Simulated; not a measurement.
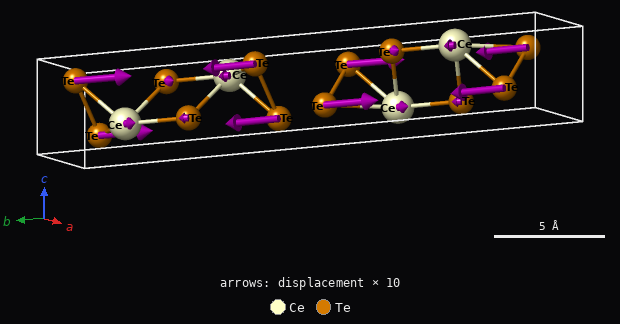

A relaxation of solid CeTe₃ (built on the CeTe3-type type) (coarse preliminary run). The starting structure is drawn; purple arrows show the displacements (the part carried along by the change of the cell is left out), 10 times their true length.

Style: ball-and-stick. Shown: the larger cell on standard axes (2 times the calculation's cell), from a free direction.

Computed with DFT PBE, scalar-relativistic, plane waves, PAW.

The input:
```yaml
crystal:
  lattice:
    - [4.3994678811, 0.0, 0.0]
    - [0.0, 13.0296448352, 2.1938645052]
    - [0.0, -13.0296448352, 2.1938645052]
  atoms:
    - { symbol: Ce, position: [0.75, 0.08891, 0.75109] }
    - { symbol: Ce, position: [0.25, 0.75109, 0.08891] }
    - { symbol: Te, position: [0.25, 0.99311, 0.85369] }
    - { symbol: Te, position: [0.75, 0.85369, 0.99311] }
    - { symbol: Te, position: [0.25, 0.35218, 0.49222] }
    - { symbol: Te, position: [0.75, 0.49222, 0.35218] }
    - { symbol: Te, position: [0.75, 0.21373, 0.62207] }
    - { symbol: Te, position: [0.25, 0.62207, 0.21373] }
basis:
  ecutwfc: 420
  ecutrho_ratio: 4
kpoints:
  mp_grid: { grid: [4, 6, 6] }
hamiltonian:
  xc: pbe
scf:
  occupations: { method: gaussian, width: 0.05 }
output:
  forces: true
  stress: true
  eigenvalues: true
relax:
  f_tol: 0.03
  max_steps: 60
  cell: { stress_tol: 0.3 }
```

Run as
```bash
dft run input.yaml --threads 4 --pin off --max-ram 8192MiB --backend cpu --events-out ev --progress --plain --runs-dir out
```

What happened in the run?

Over 4 accepted moves (5 points after the start) the energy falls by 0.167 eV per cell of the calculation. The largest force component goes from 0.56 to 0.026 eV/Å. The pressure goes from −0.30 to 0.01 GPa. At 1 point the geometry stayed and the basis and grid were re-selected for the new cell (energy shift of 1.3 meV per cell of the calculation at most each time). The largest moves relative to the cell, 0.29 Å, are those of Te3 and Te4. Te4 goes along −b. By element the largest moves are Te 0.29 Å, Ce 0.06 Å. The drawn cell changes as follows: a 4.388 → 4.381 Å (−0.2 %), b 26.059 → 26.717 Å (+2.5 %), c 4.399 → 4.474 Å (+1.7 %); the volume changes by +4.1 %. Near-neighbour distances that change, for instance: Ce1–Te6 3.391 → 3.265 Å, Ce1–Te3 3.394 → 3.295 Å, Ce1–Te8 3.234 → 3.266 Å, Te3–Te6 3.103 → 3.131 Å. Bond angles that change, for instance: Ce2–Te4–Ce2 80.8° → 85.5°, Ce2–Te5–Ce2 80.8° → 84.2°. Within 0.06 Å the space group is Cmcm at the start and Cmcm at the end; at a tighter tolerance it can be lower. The run took 2.9 min on 4 threads of Arm Neoverse V1, on a shared host, peak memory 1.1 GiB.

Limits of the set-up: without a dispersion correction the spacing of layers or molecules that only dispersion holds together is unreliable; 4f states are treated without a Hubbard U.
